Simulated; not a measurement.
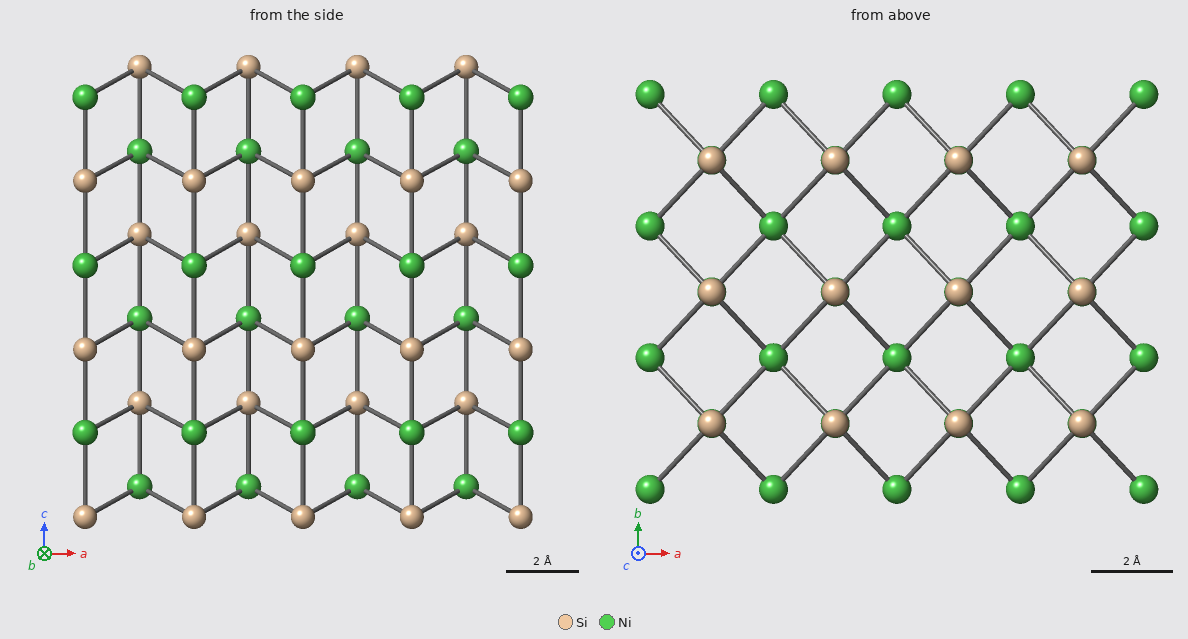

A ball-and-stick picture of a periodic slab, seen from the side and from above. The surface normal points up in side views; the vacuum is left out. 4×3 cells are drawn in the plane, with atoms at the edges repeated.

The cell holds 6 Si, 6 Ni. The slab was cut from bulk SiNi (Pmmn).

**How is each face terminated?**

The top face ends in Si, the bottom face in Si. The two faces are alike.

**How thick is it?**

About 13 Å from the lowest to the highest atom.

**Write the layer sequence, upper face first.**

Twelve planes: Si / Ni / Ni / Si / Si / Ni / Ni / Si / Si / Ni / Ni / Si.

**On which plane does the slab lie?**

(0 0 1).

Theory: DFT PBE, scalar-relativistic, plane waves, PAW. Numerical settings: wavefunction cutoff 420 eV, 11×11×1 k-mesh, Gaussian smearing of 0.1 eV, no spin polarisation (a spin-restricted run, not always the ground state).

**State the work functions.**

4.54 eV on both faces.

The initial geometry was a structure based on an entry of the Crystallography Open Database, from which, or from its relaxed cell, a slab was cut. The atoms were relaxed in a fixed cell with the program, DFT PBE, scalar-relativistic, plane waves, PAW.

Run time: the PBE relaxation behind this (12 atoms in its input) took 3.2 min of wall time on 2 threads of Intel Xeon at 2.6 GHz (Ice Lake), with a peak memory of 1 GiB. Command: `dft run input.yaml --threads 2 --pin off --max-ram 5120MiB --backend cpu --events-out ev --progress --plain --runs-dir out`. The host was shared, so the time is rough. The program was a development build.
